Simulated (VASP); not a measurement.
## LaSb: 7 runs along one coordinate

System: LaSb (Fm-3m, 2 atoms in the cell).
Method: Kohn-Sham DFT of a periodic cell, PBEsol, VASP PAW PBE potentials, recommended, no spin polarisation (VASP 6.6.1).

The 7 runs differ only in the geometry, by an even scaling of the cell at fixed fractional positions. The structure derives from an entry of the Crystallography Open Database.

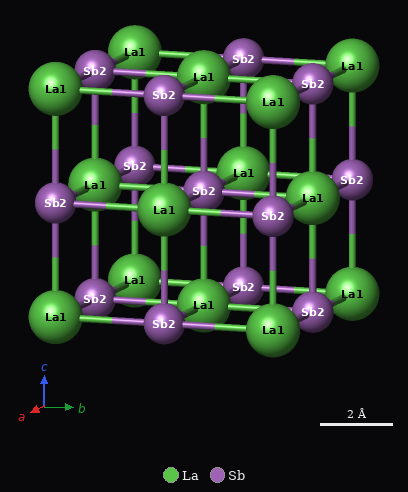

Figure 1. The structure of run 4 (ball-and-stick view of the cell 4 times as large as that of the calculation, set on its symmetry axes, seen slightly off an axis; atoms are numbered from 1 in the order of the input).

### INCAR of run 4
```
ALGO = Normal ; EDIFF = 1E-7
ENCUT = 520 ; GGA = PS
ISIF = 2 ; ISMEAR = -1
LASPH = True ; LCHARG = False
LREAL = False ; LWAVE = False
NBANDS = 15 ; NELM = 100
PREC = Accurate ; SIGMA = 0.05
```

### KPOINTS of run 4
```
k-points
0
Gamma
  7 7 7
```

### POSCAR of run 4
```
LaSb
1.0
    0.0000000000      3.2450000000      3.2450000000
    3.2450000000      0.0000000000      3.2450000000
    3.2450000000      3.2450000000      0.0000000000
La Sb
1 1
Direct
    0.0000000000      0.0000000000      0.0000000000
    0.5000000000      0.5000000000      0.5000000000
```

Command:
```bash
cat potpaw_PBE.64/La/POTCAR potpaw_PBE.64/Sb/POTCAR > POTCAR
mpirun -np 1 vasp_std > vasp.out
```

Run 6 differs from it as follows:
```diff
-    0.0000000000      3.2450000000      3.2450000000
-    3.2450000000      0.0000000000      3.2450000000
-    3.2450000000      3.2450000000      0.0000000000
+    0.0000000000      3.2877022654      3.2877022654
+    3.2877022654      0.0000000000      3.2877022654
+    3.2877022654      3.2877022654      0.0000000000
```

### Results, with one run withheld

| run | volume per atom (Å³) | free energy per atom, from the lowest run given (meV) | pressure (GPa) |
| --- | --- | --- | --- |
| 1 | 32.120 | 12.49 | 2.82 |
| 2 | 32.803 | 3.43 | 1.43 |
| 3 | 33.487 | 0.00 | 0.18 |
| 4 | 34.170 | 1.66 | −0.95 |
| 5 | 34.853 | 7.90 | −1.97 |
| 6 | 35.537 | ? | ? |
| 7 | 36.220 | 32.32 | −3.71 |

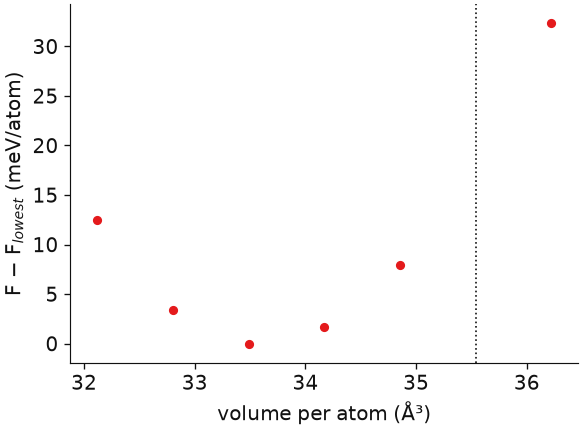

Figure 2. Free energy per atom of the runs given; the dotted line marks run 6.

Fit the runs given and predict run 6.

A cubic polynomial in V^(−2/3) (the Birch–Murnaghan form), fitted to the 6 runs given, misses them by under 0.01 meV per atom. With x = V^(−2/3) − 0.09547 Å⁻², it reads F = 0.43384 − 1703.2 x + 1.4695e+06 x² + 1.3606e+06 x³ (meV per atom). At run 6 it gives 18.26 meV per atom, and the run itself gives 18.26. The slope of the fit gives a pressure −dF/dV of −2.88 GPa there, and the run prints −2.89 GPa. The fit has its minimum at 33.594 Å³ per atom, where V d²F/dV² gives 57.6 GPa: the bulk modulus at this level, since symmetry fixes the shape and the positions.

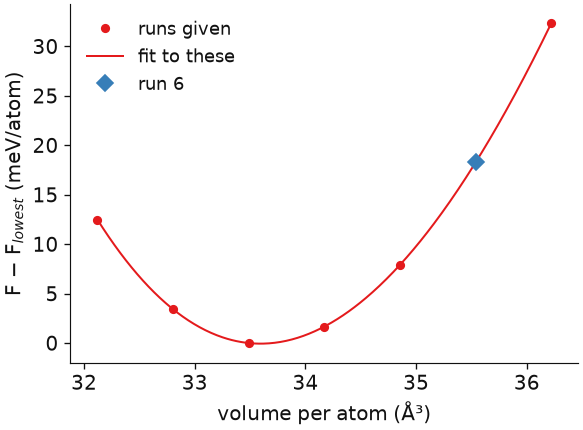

Figure 3. The fit and the withheld run.

### OSZICAR and lines of OUTCAR (run 6)
```
N       E                     dE             d eps       ncg     rms          rms(c)
DAV:   1     0.130425824513E+03    0.13043E+03   -0.54990E+03   600   0.125E+03
DAV:   2     0.119465859422E+01   -0.12923E+03   -0.11919E+03   782   0.185E+02
DAV:   3    -0.117995543850E+02   -0.12994E+02   -0.12677E+02   917   0.988E+01
DAV:   4    -0.124557179631E+02   -0.65616E+00   -0.65367E+00  1095   0.166E+01
DAV:   5    -0.124698235955E+02   -0.14106E-01   -0.14096E-01   790   0.240E+00    0.320E+00
DAV:   6    -0.123837009432E+02    0.86123E-01   -0.20198E-01   891   0.202E+00    0.203E+00
DAV:   7    -0.123706027551E+02    0.13098E-01   -0.69801E-02  1017   0.151E+00    0.719E-01
DAV:   8    -0.123728835842E+02   -0.22808E-02   -0.15722E-02   984   0.109E+00    0.143E-01
DAV:   9    -0.123734264347E+02   -0.54285E-03   -0.32639E-03  1087   0.481E-01    0.850E-02
DAV:  10    -0.123736781732E+02   -0.25174E-03   -0.66638E-04   830   0.161E-01    0.438E-02
DAV:  11    -0.123737903491E+02   -0.11218E-03   -0.53217E-04  1090   0.154E-01    0.215E-02
DAV:  12    -0.123738045942E+02   -0.14245E-04   -0.48661E-05   968   0.413E-02    0.147E-02
DAV:  13    -0.123738116346E+02   -0.70404E-05   -0.26124E-05   941   0.296E-02    0.989E-03
DAV:  14    -0.123738128073E+02   -0.11728E-05   -0.16308E-05   981   0.283E-02    0.415E-03
DAV:  15    -0.123738127817E+02    0.25683E-07   -0.11634E-06   973   0.856E-03    0.174E-03
DAV:  16    -0.123738128081E+02   -0.26469E-07   -0.20023E-07   559   0.281E-03
   1 F= -.12373813E+02 E0= -.12372491E+02  d E =-.264432E-02
[... from OUTCAR:]
  free energy    TOTEN  =       -12.37381281 eV
  energy without entropy =      -12.37116849  energy(sigma->0) =      -12.37249065
 E-fermi :   6.1440     XC(G=0):  -9.3688     alpha+bet :-13.0288
  free  energy   TOTEN  =       -12.3738128081 eV
  energy  without entropy=      -12.3711684881  energy(sigma->0) =      -12.37249065
```

Wall times with 2 atoms in the input: PBEsol single point, 56 s; PBEsol equation of state (6 runs), 50 to 68 s each. They ran on one MPI rank of AMD EPYC 7R43 (Zen 3). Each time covers all that its run computed. The hosts were shared with other jobs.
